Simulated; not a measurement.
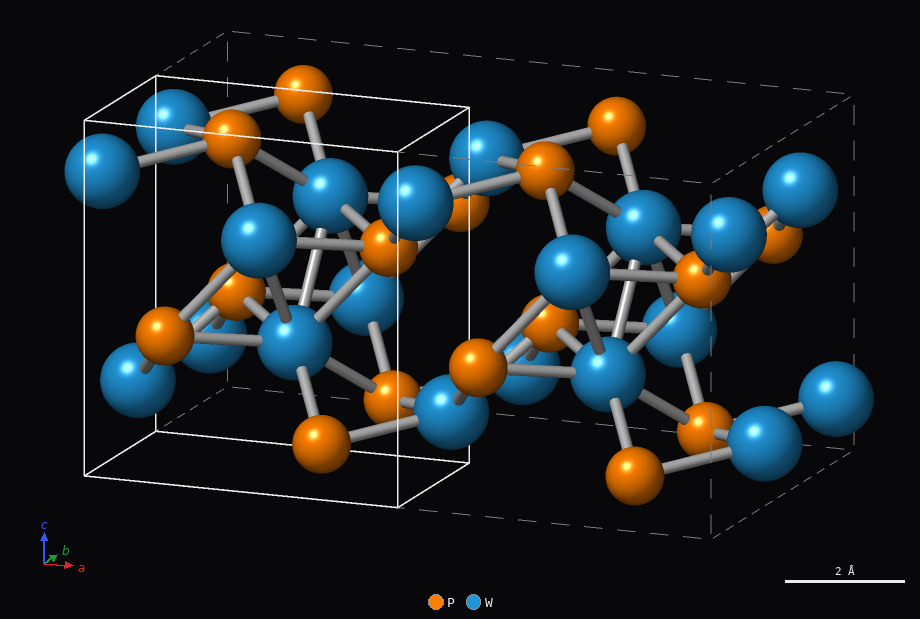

We look at a ball-and-stick model of the crystal slightly off an axis. The conventional unit cell (solid box) is repeated to 2×2×1 cells. Cell: a = 5.717 Å, b = 3.238 Å, c = 6.219 Å, α = 90.00°, β = 90.00°, γ = 90.00°.

Caption:

The structure is one of PW. The structure has Pnma (No. 62) symmetry and a primitive orthorhombic lattice. Content of the cell: 4 P, 4 W (Z = 4). By contacts within bonding range, the coordination numbers are P 5 and W 7. Some metal-metal contacts may not be counted.

Source of the structure: a structure as deposited in the Crystallography Open Database. Earlier steps of the study may have refined or changed the cell and positions. The program was used for an electronic-structure calculation on it.

At this level of theory the cell isn't at rest (compressed, at 23 GPa and forces up to 3.0 eV/Å), so its distances can differ from those at equilibrium, the more so the softer the solid.

Time and hardware: the PBE single point behind this (8 atoms in its input) took 16 s of wall time on one thread of AMD EPYC 9R45 (Zen 5), with a peak memory of 0.68 GiB. The host was shared, and the program was a development build.
